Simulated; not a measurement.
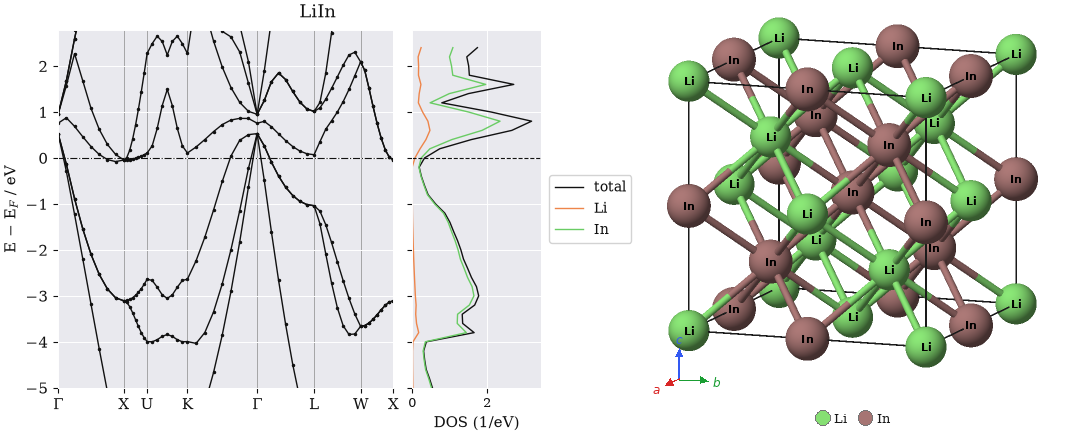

(Drawn from a calculation with the program.)

Band structure and density of states, beside the structure. Energies are counted from the Fermi level. The path runs straight from each named point to the next. The partial curves are projected on atomic shells.

Input of the run:

```
crystal:
  lattice:
    - [0.0, 3.4074951333, 3.4074951333]
    - [3.4074951333, 0.0, 3.4074951333]
    - [3.4074951333, 3.4074951333, 0.0]
  atoms:
    - { symbol: Li, position: [0.5, 0.5, 0.5] }
    - { symbol: Li, position: [0.75, 0.75, 0.75] }
    - { symbol: In, position: [0.0, 0.0, 0.0] }
    - { symbol: In, position: [0.25, 0.25, 0.25] }
kpoints:
  mp_grid: { grid: [9, 9, 9] }
  band_path:
    path:
      - [0.0, 0.0, 0.0]
      - [0.5, 0.0, 0.5]
      - [0.625, 0.25, 0.625]
      - [0.375, 0.375, 0.75]
      - [0.0, 0.0, 0.0]
      - [0.5, 0.5, 0.5]
      - [0.5, 0.25, 0.75]
      - [0.5, 0.0, 0.5]
    npoints: 8
scf:
  occupations: { method: fermi_dirac, width: 0.05 }
hamiltonian:
  xc: r2scan
  pseudopotentials: { kind: all_electron, lapw: { basis_error: 0.001 } }
output:
  forces: true
  stress: true
  eigenvalues: true
  fatbands: true
  populations: true
  dos: { projected: true, de: 0.2, e_range: [-14, 8] }
```

Does this material conduct, going by its bands?

Answer. A metal: bands cross the Fermi level along this path.

What is the density of states at the Fermi level?

Answer. The density of states at the Fermi level isn't well fixed here: it changes fast, and within 0.3 eV it runs from 0.19 to 1.2 per eV and cell.

Cost: the run behind this (4 atoms in its input) took 49 s on one thread (processor not recorded). The program was a development build.
